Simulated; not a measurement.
```
CELL_PARAMETERS angstrom
2.89160 0.00000 0.00000
0.00000 2.89160 0.00000
0.00000 0.00000 2.74580
ATOMIC_POSITIONS crystal
Cu 0.00000 0.00000 0.00000
Cu 0.50000 0.50000 0.50000
```

Space group I4/mmm; a cell that goes back to a database of computed crystals (as listed there, or changed since), not necessarily the ambient phase; computed without spin polarisation.

Level of theory: DFT r2SCAN, scalar-relativistic, plane waves, PAW.

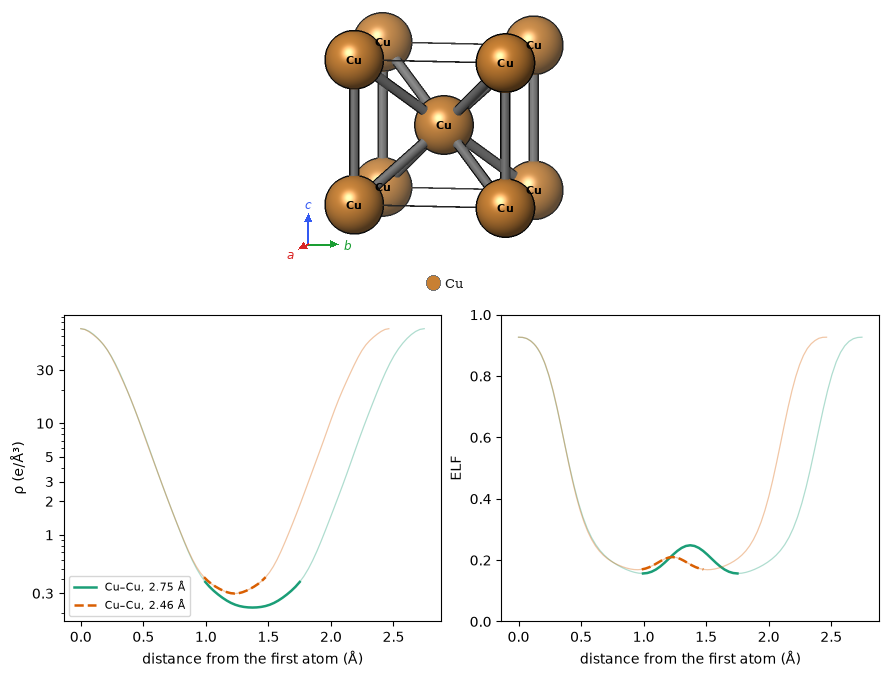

Cu. Valence pseudo-density and electron localisation function along straight lines between neighbouring atoms. Thin, pale parts lie inside the atomic spheres. The structure is drawn too.

The density is the valence pseudo-density of a PAW calculation; it isn't the true density close to the nuclei.

What can be read from the curves?

Answer. Cu–Cu (2.75 Å): ρ is about 0.22 e/Å³ halfway; the ELF is about 0.25 at the midpoint; no shared electron pair shows on this line.
Cu–Cu (2.46 Å): the density is about 0.3 e/Å³ at the midpoint; the ELF is about 0.20 at the midpoint; no shared electron pair shows on this line.

The r2SCAN cell relaxation behind this took 11 s of wall time on 2 threads of Intel Xeon 6975P-C (Granite Rapids), with a peak memory of 0.51 GiB. Command: `dft run input.yaml --threads 2 --pin off --max-ram 5120MiB --backend cpu --events-out ev --progress --plain --runs-dir out`. The host was shared, so the time is rough. The program was a development build.
